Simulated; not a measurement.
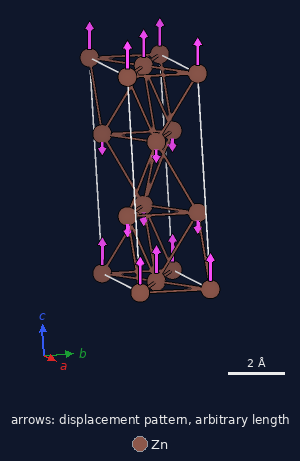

Normal modes of crystalline Zn at 0.98 times its rest volume, space group C2/m (No. 12), at the zone centre. The optical levels lie at 56, 57, 59, 59, 107, 114 cm⁻¹. One mode is drawn. The pink arrows give the relative displacements of the atoms. A ball-and-stick model of the conventional cell (2 times the calculation's cell), seen slightly off an axis. Lengths and directions refer to the drawn axes.

Method: DFT PBE, scalar-relativistic, plane waves, PAW. (plane-wave cutoff 420 eV; k-point mesh 18 × 18 × 6; occupations fermi dirac; smearing width 0.15 eV; no spin polarisation)

The frequencies depend somewhat on the k-mesh and the smearing.

Question: To which level does it belong?

Answer: The level at 107 cm⁻¹. This is the B_u mode, optical level 5 of 6, counted from below, infrared-active by symmetry. The Zn (2a) sublattice moves against the Zn (4i) sublattice, along [1 0 3]. In this calculation the crystal has no gap, so free carriers would screen its infrared response.

The PBE phonon run behind this took 3.5 min on one thread (processor not recorded). The program was a development build.
